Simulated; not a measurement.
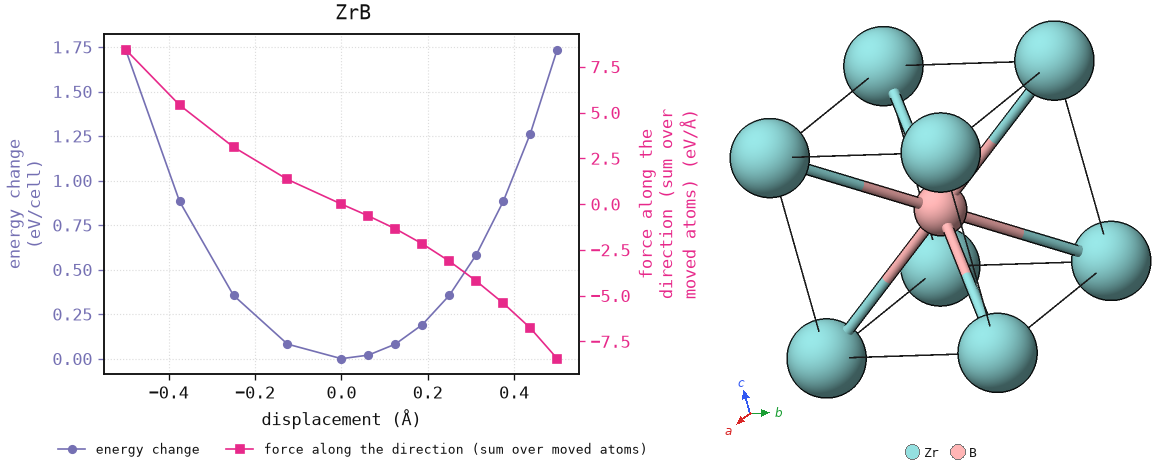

How it was computed, with an electronic-structure code: all atoms of one element of a crystal moved along a line, all else fixed, by plane-wave density functional theory with PAW datasets, free energies less that of the undisturbed cell; scalar-relativistic. Level: PBE, no spin polarisation.

```tsv
setting	value
wave cutoff	420 eV
k mesh	18×18×18
occupations	Gaussian
smearing width	0.15 eV
k shift	(0, 0, 0) (mesh steps)
start	as given
moved element	Zr
direction	(0, 1, 0) (Cartesian unit vector)
```

Starting cell:
```xyz
2
Lattice="0.0000 2.3250 2.3250 2.3250 0.0000 2.3250 2.3250 2.3250 0.0000" Properties=species:S:1:pos:R:3 pbc="T T T"
Zr    0.0000    0.0000    0.0000
B     2.3250    2.3250    2.3250
```

Figure. Energy change and force along the direction (sum over moved atoms) against displacement for ZrB, space group Fm-3m (No. 225). The cell is drawn beside the plot.

The points at displacement −0.375, −0.125, 0.25 and 0.5 follow from computed ones by symmetry.

The energy rises on both sides of the starting structure, which is therefore a minimum along this path. The energy change is 1.74 eV/cell at displacement −0.5000 Å and 1.74 eV/cell at 0.5000 Å; the lowest computed point is at displacement 0.0000 Å (0.00 eV/cell), and no other minimum shows. The force along the direction (sum over moved atoms) falls from 8.4 eV/Å at displacement −0.5000 Å to −8.4 eV/Å at 0.5000 Å, and changes sign near 0.00 Å.

Limits of the calculation: reference crystal is not relaxed.

Time and hardware: 9 of the runs behind this (PBE single point; inputs of 2 atoms) needed 4.6 to 13 s of wall time each (median 13 s), on one thread of Arm Neoverse V1. Launch command: `dft run input.yaml --threads 1 --pin off --max-ram 2560MiB --backend cpu --events-out ev --progress --plain --runs-dir out`. The hosts were shared, and the program was a development build.
